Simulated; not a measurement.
# SnO: single-point calculation

The run: single-point calculation of SnO (slab, 12 atoms in the cell). Method and program: DFT PBE, scalar-relativistic, plane waves, PAW, no spin polarisation.

The structure derives from an entry of the Crystallography Open Database. It belongs to a series of runs on one base structure; here: (1 0 0) slab cut from the bulk. Figures and captions count atoms from 1; the log counts them from 0 in places.

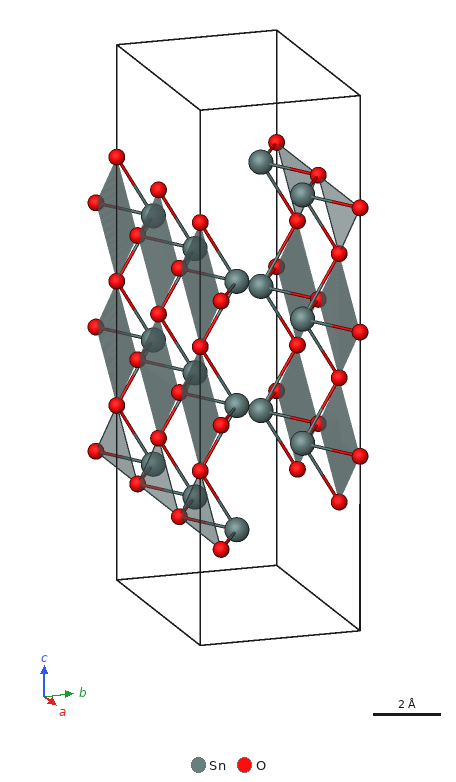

Fig. 1: The structure (polyhedral view of the 2 × 1 repeat of the cell, with the vacuum cut short, seen slightly off an axis; polyhedra are completed across the faces of the cell). An atom can appear more than once, as a periodic image.

The input:
```yaml
crystal:
  lattice:
    - [3.8681707509, 0.0, 0.0]
    - [0.0, 5.0672768617, 0.0]
    - [0.0, 0.0, 24.6704268772]
  atoms:
    - { symbol: Sn, position: [0.0, 0.2287361955, 0.3040077108] }
    - { symbol: O, position: [0.5, 0.0, 0.3040077108] }
    - { symbol: Sn, position: [0.5, 0.7712638045, 0.3824046265] }
    - { symbol: O, position: [0.0, 0.0, 0.3824046265] }
    - { symbol: Sn, position: [0.0, 0.2287361955, 0.4608015422] }
    - { symbol: O, position: [0.5, 0.0, 0.4608015422] }
    - { symbol: Sn, position: [0.5, 0.7712638045, 0.5391984578] }
    - { symbol: O, position: [0.0, 0.0, 0.5391984578] }
    - { symbol: Sn, position: [0.0, 0.2287361955, 0.6175953735] }
    - { symbol: O, position: [0.5, 0.0, 0.6175953735] }
    - { symbol: Sn, position: [0.5, 0.7712638045, 0.6959922892] }
    - { symbol: O, position: [0.0, 0.0, 0.6959922892] }
basis:
  ecutwfc: 420
kpoints:
  mp_grid: { grid: [9, 7, 1] }
hamiltonian:
  xc: pbe
scf:
  occupations: { method: gaussian, width: 0.05 }
output:
  forces: true
  stress: true
  eigenvalues: true
  write_density: true
  write_potential: true
  elf: true
  volumetric_format: npy
efield:
  axis: 3
  dipole_correction: true
  ramp_width: 0.04
```

Command:
```bash
dft run input.yaml --threads 1 --pin off --max-ram 2560MiB --backend cpu --events-out ev --progress --plain --runs-dir out
```

Log:
```
Engine: dft, aarch64-unknown-linux-gnu
Pseudopotentials: kind: paw
Pseudopotential: Sn, paw, valence charge 14, recommended cutoff 420 eV (normal), Sn.paw
Pseudopotential: O, paw, valence charge 6, recommended cutoff 420 eV (normal), O.paw
Functional definition: PBE
  parameter kappa = 0.804
  parameter beta = 0.06672455060314922
  exchange = pbe_x(kappa = kappa, mu = beta*pi^2/3)
  correlation = pbe_c(beta = beta)
Crystal: 12 atoms, lattice volume = 483.567 Å³
Basis set: ecut = 420 eV, 9523 PW (Γ), exchange–correlation on 54×72×360 points (8 copies of the dense FFT grid, shifted against one another)
Bands: 72, of which v1, the nominal top of the filled ones, is band 60 counted from 1 (59 counted from 0)
Symmetry: 2 space group operations
k-points: 20 of 63 (time reversal used)
Non-local potential: Sn, projectors of the file, l = 0: 2, l = 1: 2, l = 2: 2, l = 3: 2
Non-local potential: O, projectors of the file, l = 0: 2, l = 1: 2, l = 2: 1
PAW form: soft (Blöchl's): semilocal exchange-correlation on the pseudo side does not see the compensation charge
PAW one-centre angular grid: Sn, 590 points (default); XC on 64 Gauss nodes
PAW one-centre angular grid: O, 110 points (default); XC on 64 Gauss nodes
Initial density: superposition of atomic densities (neutral atoms: chi_scale 0, normalization atom), corrected by the library's trained network
Initial wavefunctions: pseudopotential atomic-orbital guess
Functional: x = pbe(κ = 0.804, μ = 0.2195149727645171), c = pbe(β = 0.06672455060314922)
SCF iter   1: F=—  HF=-39549.113393 eV  |F-HF|=—  |Δ(HF+E_count)|=         —  Δρ=1.93e-3  dr2=2.40e-2  ethr=1.77e-3  p=0.000 e·Å  D=3.73e-14 V/Å  ΔV_dip=-0.00 eV  dr2_dipole=4.79e-10  V_vac-E_F(+/−)=3.71/3.71 eV  ⟨swp⟩=6.9  Hψ=5836  notcnv=0  defer=6
efield: sawtooth ramp at fractional position 0.9800 (placed from the atoms, in the widest stretch of the axis that holds none; the zero of the levels goes with the place), width 0.0400; the density the first Hamiltonian is built on has a dipole p = 0.000 e·Å; the dipole correction subtracts the counter field D = 3.73e-14 V/Å, which shifts the + side's vacuum level by -0.00 eV against the − side's; the planar-averaged density in the ramp window peaks in size at 1.6e-5 e/Å³
preconditioner: auto → Resta (q_TF=auto, 2.163 Å⁻¹)  ε∞=2.1  [insulator: Δε(μ)=0.825 eV  Ē_g=17.361 eV  σ=0.050 eV  W_gap=1.00  n_scr=84 (ndim 8)  ℏωp=18.5 eV  f_vac=0.495  D(μ)=0.00/eV (n_scr^D=0)  ε∞_Penn≈2.1  vacuum switching on, ρ_ref=2.2e-2 e/Å³]
SCF iter   2: F=—  HF=-39549.120419 eV  |F-HF|=—  |Δ(HF+E_count)|=   7.03e-3  Δρ=1.75e-3  dr2=1.68e-2  ethr=2.00e-5  p=-0.000 e·Å  D=-4.86e-6 V/Å  ΔV_dip=0.00 eV  dr2_dipole=6.15e-10  V_vac-E_F(+/−)=3.82/3.82 eV  ⟨swp⟩=3.0  Hψ=3304  notcnv=0  defer=103
SCF iter   3: F=—  HF=-39549.118553 eV  |F-HF|=—  |Δ(HF+E_count)|=   1.87e-3  Δρ=6.54e-4  dr2=1.90e-3  ethr=1.40e-5  p=-0.000 e·Å  D=-1.61e-6 V/Å  ΔV_dip=0.00 eV  dr2_dipole=2.57e-11  V_vac-E_F(+/−)=3.78/3.78 eV  ⟨swp⟩=2.0  Hψ=1712  notcnv=0  defer=103
SCF iter   4: F=—  HF=-39549.119446 eV  |F-HF|=—  |Δ(HF+E_count)|=   8.92e-4  Δρ=3.93e-4  dr2=8.46e-4  ethr=1.58e-6  p=0.000 e·Å  D=1.53e-6 V/Å  ΔV_dip=-0.00 eV  dr2_dipole=2.84e-11  V_vac-E_F(+/−)=3.80/3.80 eV  ⟨swp⟩=2.0  Hψ=1851  notcnv=0  defer=103
SCF iter   5: F=—  HF=-39549.119433 eV  |F-HF|=—  |Δ(HF+E_count)|=   1.27e-5  Δρ=8.45e-5  dr2=4.08e-5  ethr=7.05e-7  p=0.000 e·Å  D=1.04e-6 V/Å  ΔV_dip=-0.00 eV  dr2_dipole=1.96e-11  V_vac-E_F(+/−)=3.81/3.81 eV  ⟨swp⟩=2.0  Hψ=1784  notcnv=0  defer=103
SCF iter   6: F=—  HF=-39549.119180 eV  |F-HF|=—  |Δ(HF+E_count)|=   2.53e-4  Δρ=4.33e-5  dr2=8.01e-6  ethr=3.40e-8  p=-0.000 e·Å  D=-3.47e-8 V/Å  ΔV_dip=0.00 eV  dr2_dipole=4.65e-12  V_vac-E_F(+/−)=3.81/3.81 eV  ⟨swp⟩=2.4  Hψ=2204  notcnv=0  defer=104
SCF iter   7: F=—  HF=-39549.119186 eV  |F-HF|=—  |Δ(HF+E_count)|=   5.72e-6  Δρ=2.38e-5  dr2=2.89e-6  ethr=6.67e-9  p=0.000 e·Å  D=3.84e-7 V/Å  ΔV_dip=-0.00 eV  dr2_dipole=1.65e-11  V_vac-E_F(+/−)=3.81/3.81 eV  ⟨swp⟩=2.0  Hψ=1942  notcnv=0  defer=104
SCF iter   8: F=—  HF=-39549.119187 eV  |F-HF|=—  |Δ(HF+E_count)|=   9.93e-7  Δρ=7.92e-6  dr2=2.14e-7  ethr=2.41e-9  p=-0.000 e·Å  D=-3.16e-7 V/Å  ΔV_dip=0.00 eV  dr2_dipole=1.03e-11  V_vac-E_F(+/−)=3.81/3.81 eV  ⟨swp⟩=2.0  Hψ=1828  notcnv=0  defer=106
SCF iter   9: F=-39549.119187 eV  HF=-39549.119187 eV  |F-HF|=2.97e-8  |Δ(HF+E_count)|=   3.25e-7  Δρ=3.10e-6  dr2=5.67e-8  ethr=8.33e-11  p=0.000 e·Å  D=1.06e-6 V/Å  ΔV_dip=-0.00 eV  dr2_dipole=1.16e-10  V_vac-E_F(+/−)=3.81/3.81 eV  ⟨swp⟩=19.4  Hψ=11672  notcnv=0
SCF 1 converged in 9 iterations: F = -39549.119187 eV  dr2 = 5.67e-8
  greatest PAW one-centre occupation: 0.993 electrons in one spin orbital (limit 2), on the Sn atom at site 6 (counted from 0), in its partial waves of l = 2
```

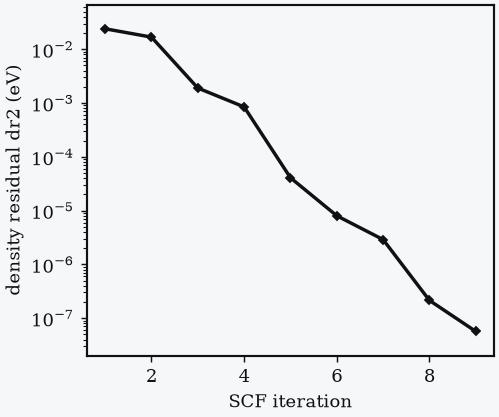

Fig. 2: Convergence of the self-consistent field: density residual dr2 against the SCF iteration. The residual falls at every step.

```
WARN: The output density's exchange-correlation potential varies sharply where the density is thin. Do not read a vacuum level from v_tot or v_xc, or from such a field of the output density. On a cell that repeats whose density bears no net charge and no dipole along the vacuum's axis use v_es (v_loc + v_h of the components); under efield.dipole_correction with no amplitude use v_es + v_field, which holds any external_charges[].barrier, or the levels of the report's work_function block, which leave it out; under a non-zero efield.amplitude the vacuum is tilted and has no level; on a cell that repeats and bears such a dipole with no correction it is tilted too, and efield.dipole_correction with no amplitude gives each side of its ramp a level where efield: is served; in a cell that repeats whose density bears a net charge (total_charge, or a fill off its count) it is curved and has none; of a slab under crystal.periodic whose density bears no net charge use v_es, which has a level on each side, short of where the two are joined; of another it falls or rises all the way out and has none; of a slab beside external_charges read slab_vacuum_level instead, which it has where they leave it neutral. The grid or the basis barely resolves most such structure, and the values can differ between equally converged runs; as a rule a tighter scf.convergence.dr2_threshold does not remove it. Where the density itself ripples (under the LDA too) a higher basis.ecutwfc lessens it. The files hold the spikes' plane waves up to the density's cutoff. Files: v_tot_of_output_density and the like, and their columns of v_z.tsv (output.write_potential); v_xc_of_output_density and the like, and their columns of v_comp_z.tsv (output.write_potential_components). Measured: with its Gaussian average of σ = 0.25 Å subtracted twice, the exchange-correlation potential is over 0.1 eV at 51 of the grid points where the equally averaged density (valence and model cores) is under 1e-3 e/Å³, and 0.162 eV at the most among them, at an averaged density of 9.9e-4 e/Å³. The input density's (outcome.potential() and, of a run that writes arrays, v_tot and v_xc) is over 0.1 eV, so measured, at 45 points of its own thin density, 0.161 eV at the most. See output.write_potential in the manual, Limitations
SCF converged after 9 iterations
Free energy (F): -39549.119187 eV
Harris-Foulkes:  -39549.119187 eV  (|F-HF|=2.97e-8)
Internal energy: -39549.119187 eV  (E = F + TS)
E sigma→0 (E₀):  -39549.119187 eV
Fermi energy:    2.183216 eV
Dipole field:    D = -0.000008 V/Å  (p = -0.000022 e·Å, saw-weighted, corrected)
Work function:   Φ+ = 3.8073 eV   Φ− = 3.8071 eV
Levels:          The Fermi level and band energies are counted from a zero that moves with the ramp; work functions are not
--- Per-component energies (eV) ---
  E_band       = -1477.171860
  E_kinetic    = 2156.155748
  E_local      = -86515.781286  (includes V_loc(G=0)·N_el)
  E_nonlocal   = 94.506055
  E_hartree    = 43130.620307
  E_xc         = -2734.157208
  E_vxc        = -1134.828077  (∫ρ·V_xc dr)
  E_paw        = -25761.800264  (= ΣΔE_a)
  E_vpaw       = -2338.453877  (= ΣTr[D̂ρ^β])
  E_aug_tail   = 0.014195  (compensation charges beyond the density's cutoff)
  E_efield     = 0.000000  (sawtooth field / dipole correction)
  E_vefield    = 0.000000  (∫n·V_field dr)
  E_ewald      = 30081.323265
  E_smearing   = -0.000000  (= −TS)
  E_closure    = -0.000000  (closes the sum)
  Σ components = -39549.119187   (vs F -39549.119187, Δ=0.00e0)
--- Forces (eV/Å), atoms counted from 1 ---
  atom   1  Sn    -0.00000000    -1.01918657     0.53095609
  atom   2  O      0.00000000     0.39857625     0.29621904
  atom   3  Sn     0.00000000     0.38493045    -0.75859867
  atom   4  O      0.00000000     0.28502385    -0.02867097
  atom   5  Sn     0.00000000     0.00883429    -0.00869256
  atom   6  O      0.00000000    -0.03960204    -0.05648890
  atom   7  Sn    -0.00000000    -0.00883431     0.00867930
  atom   8  O      0.00000000     0.03960241     0.05650191
  atom   9  Sn     0.00000000    -0.38493069     0.75858450
  atom  10  O     -0.00000000    -0.28502399     0.02868863
  atom  11  Sn     0.00000000     1.01919047    -0.53096245
  atom  12  O     -0.00000000    -0.39858122    -0.29621451
  max |Σ_I F_I| component: 1.39e-6 eV/Å
--- Stress (GPa, compression-positive) ---
       -2.101037      -0.000000       0.000000
       -0.000000      -1.189408       0.720351
        0.000000       0.720351      -1.096576
  P = ⅓ Tr σ = -1.4623 GPa (-14.623 kbar)
--- Band table (eV; the first three rows and the last of 20) ---
  k-point 0: bands = ["-19.8479", "-19.8108", "-19.7483", "-19.7144", "-19.6937", "-19.6117", "-19.6021", "-19.6021", "-19.5670", "-19.5478", "-19.5076", "-19.5074", "-19.4996", "-19.4869", "-19.4832", "-19.4660", "-19.4651", "-19.4648", "-19.4501", "-19.4292", "-19.4253", "-19.4188", "-19.3986", "-19.3955", "-19.3893", "-19.3841", "-19.3717", "-19.3706", "-19.3466", "-19.3368", "-17.6098", "-17.0957", "-16.4352", "-15.8078", "-15.2589", "-15.2142", "-5.4833", "-5.3858", "-5.1052", "-4.6778", "-4.2410", "-4.2266", "-3.7495", "-3.6780", "-3.2461", "-3.1412", "-2.5491", "-2.5394", "-2.0094", "-1.8040", "-1.5627", "-1.2707", "-1.1992", "-0.9800", "-0.8666", "-0.4914", "-0.4424", "0.0868", "1.0568", "1.7678", "3.4634", "3.5066", "4.5005", "5.0002", "5.1729", "5.2647", "5.3747", "6.0673", "6.1583", "6.5230", "6.6635", "6.8701"]
  k-point 1: bands = ["-19.8466", "-19.8107", "-19.7488", "-19.7146", "-19.6945", "-19.6128", "-19.6023", "-19.6023", "-19.5667", "-19.5479", "-19.5075", "-19.5074", "-19.5008", "-19.4863", "-19.4834", "-19.4700", "-19.4648", "-19.4609", "-19.4499", "-19.4278", "-19.4248", "-19.4187", "-19.3993", "-19.3947", "-19.3887", "-19.3856", "-19.3719", "-19.3709", "-19.3464", "-19.3370", "-17.6057", "-17.0918", "-16.4322", "-15.8063", "-15.2580", "-15.2137", "-5.7933", "-5.5714", "-5.2132", "-4.6507", "-4.1084", "-3.7439", "-3.7363", "-3.5857", "-3.2356", "-3.1961", "-2.5943", "-2.5425", "-2.0263", "-1.8011", "-1.5522", "-1.1991", "-1.1761", "-0.9817", "-0.7576", "-0.5141", "-0.3723", "0.1879", "1.0036", "1.5871", "3.4288", "3.4358", "4.3475", "4.8204", "4.9525", "5.0711", "5.3397", "6.0640", "6.2444", "6.3649", "6.4772", "6.7107"]
  k-point 2: bands = ["-19.8438", "-19.8105", "-19.7501", "-19.7150", "-19.6963", "-19.6152", "-19.6027", "-19.6027", "-19.5659", "-19.5482", "-19.5076", "-19.5073", "-19.5024", "-19.4868", "-19.4835", "-19.4749", "-19.4614", "-19.4582", "-19.4495", "-19.4246", "-19.4231", "-19.4183", "-19.4017", "-19.3929", "-19.3889", "-19.3880", "-19.3726", "-19.3709", "-19.3457", "-19.3375", "-17.5963", "-17.0831", "-16.4255", "-15.8028", "-15.2559", "-15.2125", "-6.2397", "-5.8805", "-5.3467", "-4.5888", "-3.9365", "-3.7059", "-3.4291", "-3.3586", "-3.2117", "-2.8583", "-2.6992", "-2.5274", "-2.0595", "-1.7948", "-1.5459", "-1.1989", "-0.9852", "-0.9057", "-0.5822", "-0.4805", "-0.1375", "0.3606", "0.8132", "1.0954", "3.2500", "3.3651", "4.0882", "4.3148", "4.6838", "4.7992", "5.2602", "5.7769", "5.9670", "6.3450", "6.3706", "6.5449"]
  k-point 19: bands = ["-19.7908", "-19.7862", "-19.7656", "-19.7332", "-19.6850", "-19.6846", "-19.6462", "-19.6460", "-19.5731", "-19.5728", "-19.5650", "-19.5630", "-19.4849", "-19.4831", "-19.4740", "-19.4719", "-19.4547", "-19.4516", "-19.4188", "-19.4176", "-19.4036", "-19.4023", "-19.3978", "-19.3956", "-19.3928", "-19.3907", "-19.3687", "-19.3681", "-19.3319", "-19.3313", "-16.6109", "-16.4187", "-16.2705", "-16.2620", "-15.3950", "-15.3925", "-6.3703", "-6.3283", "-5.7722", "-5.7231", "-5.3717", "-5.0471", "-3.5028", "-3.4904", "-3.1516", "-2.9876", "-2.3851", "-2.3690", "-1.8839", "-1.6147", "-1.0594", "-0.8259", "-0.3287", "-0.2578", "-0.2231", "-0.1089", "0.0314", "0.1372", "0.2716", "0.3821", "3.8058", "3.8547", "4.2061", "4.6039", "4.7137", "4.7897", "4.9760", "5.1473", "5.7860", "5.8830", "6.3771", "6.6684"]
```

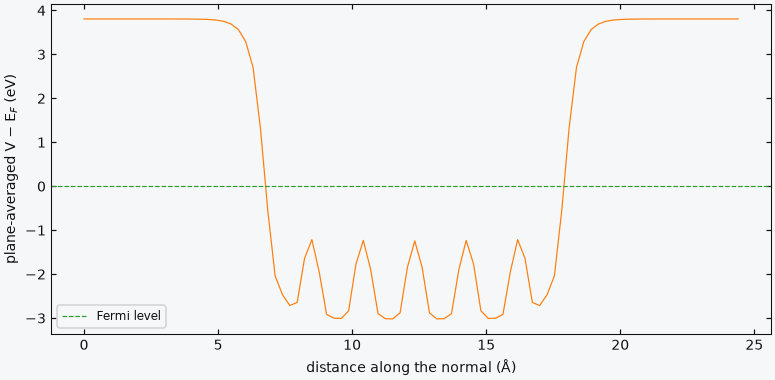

Fig. 3: Plane average of the electrostatic potential energy of an electron across the cell, from the Fermi level. The vacuum level lies 3.81 eV above the Fermi level.

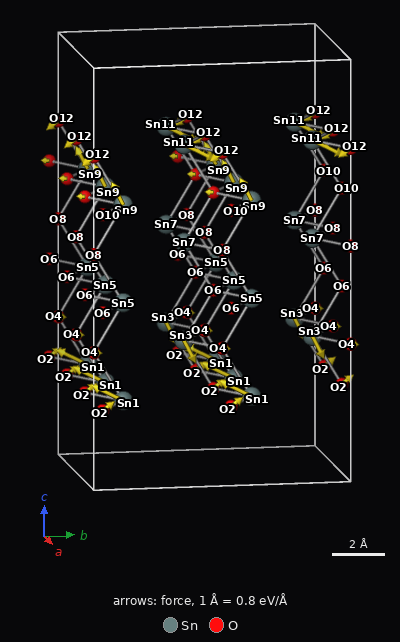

Fig. 4: Forces on the atoms as yellow arrows (ball-and-stick view of the 2 × 2 repeat of the cell, with the vacuum cut short, seen slightly off an axis; bonded neighbours outside the cell are drawn too; atoms are numbered from 1 in the order of the input); the smallest are left out. The largest act on Sn1, Sn11 (1.15 eV/Å); Sn3, Sn9 (0.85 eV/Å); O2, O12 (0.50 eV/Å). The geometry is not a stationary point of this energy.

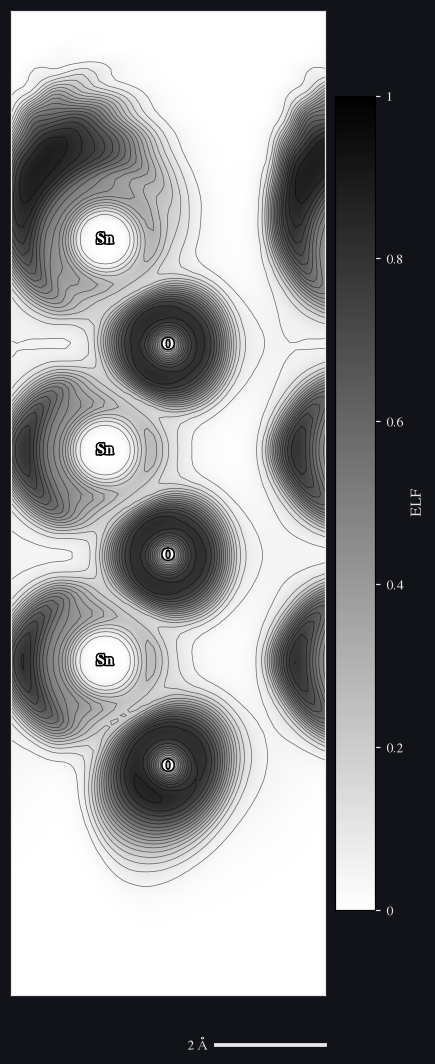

Fig. 5: ELF on the (100) plane of the calculation cell, a cut from vacuum to vacuum. Sn–O (2.25 Å): the ELF is about 0.25 at the midpoint. The fields are those of the smooth PAW valence density.

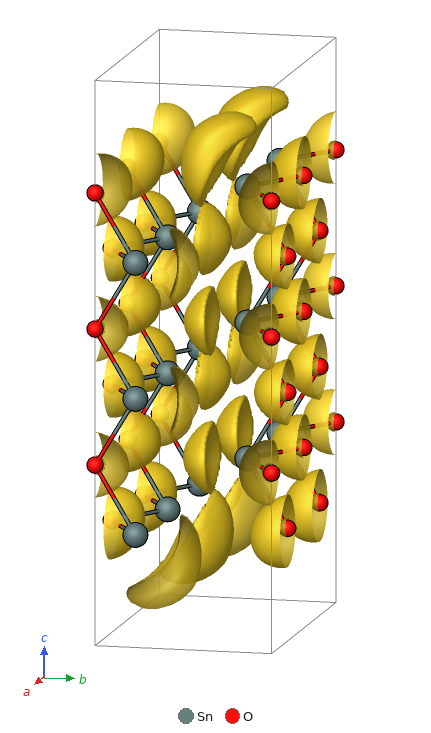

Fig. 6: Isosurface of the ELF at 0.6 (yellow), seen slightly off an axis. Core shells and regions of very low density are left out. Sticks mark near contacts. Values along some short contacts: Sn–O (2.25 Å): the ELF is about 0.25 at the midpoint.

Results in brief:

```tsv
quantity	value
outcome	converged
electrons treated	120
free energy	−39549.1192 eV
vacuum level above the Fermi level, top face	3.81 eV
vacuum level above the Fermi level, bottom face	3.81 eV
Fermi energy	2.183 eV
gap on the k-point mesh	0.83 eV
vacuum level above the Fermi level (upper face)	3.81 eV
largest force (length of the vector)	1.149 eV/Å
hardware	1 thread of Arm Neoverse N1, 24 GiB of memory available, shared host
wall time	3.2 min
peak memory	0.83 GiB
```

Remarks:

Warnings of the run: the exchange-correlation potential is rough where the density is thin.
